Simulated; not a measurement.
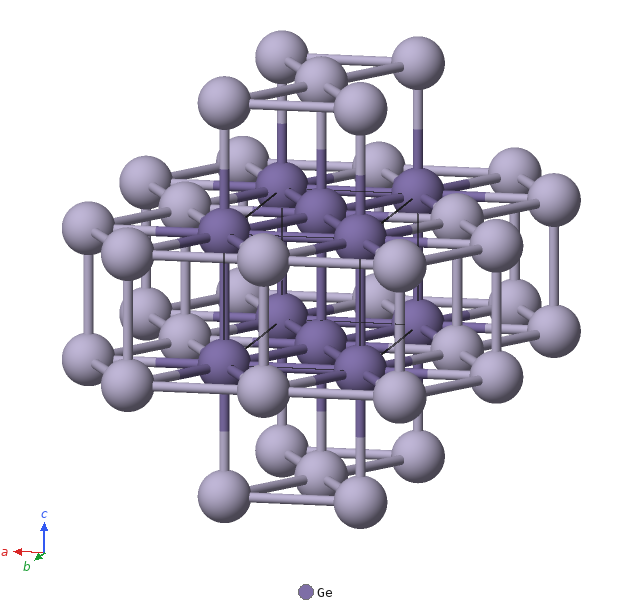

This ball-and-stick model is shown from a general direction. The frame is the conventional unit cell; atoms at its boundary are shown with their periodic copies. Every bond is drawn to its end, so some atoms lie outside the box, in fainter colours. Cell: a = 2.765 Å, b = 5.039 Å, c = 2.643 Å, α = 90.00°, β = 90.00°, γ = 90.00°.

The element is germanium. It belongs to space group Cmmm (No. 65) and has a base-centred orthorhombic lattice. The cell holds two atoms. From the bonds in the picture, the coordination numbers come out as Ge 8.

The cell started as a structure listed in the Materials Project. Earlier steps of the study, as a rule a relaxation of our own, may have changed the cell and positions, so they can lie some per cent off the listed ones. An electronic-structure calculation with the program was run on it.

Run time: the PBEsol single point behind this (8 atoms in its input) took 23 s of wall time on 2 threads of AMD EPYC 7R43 (Zen 3), with a peak memory of 0.93 GiB. The host was shared with other jobs. The program was a development build.
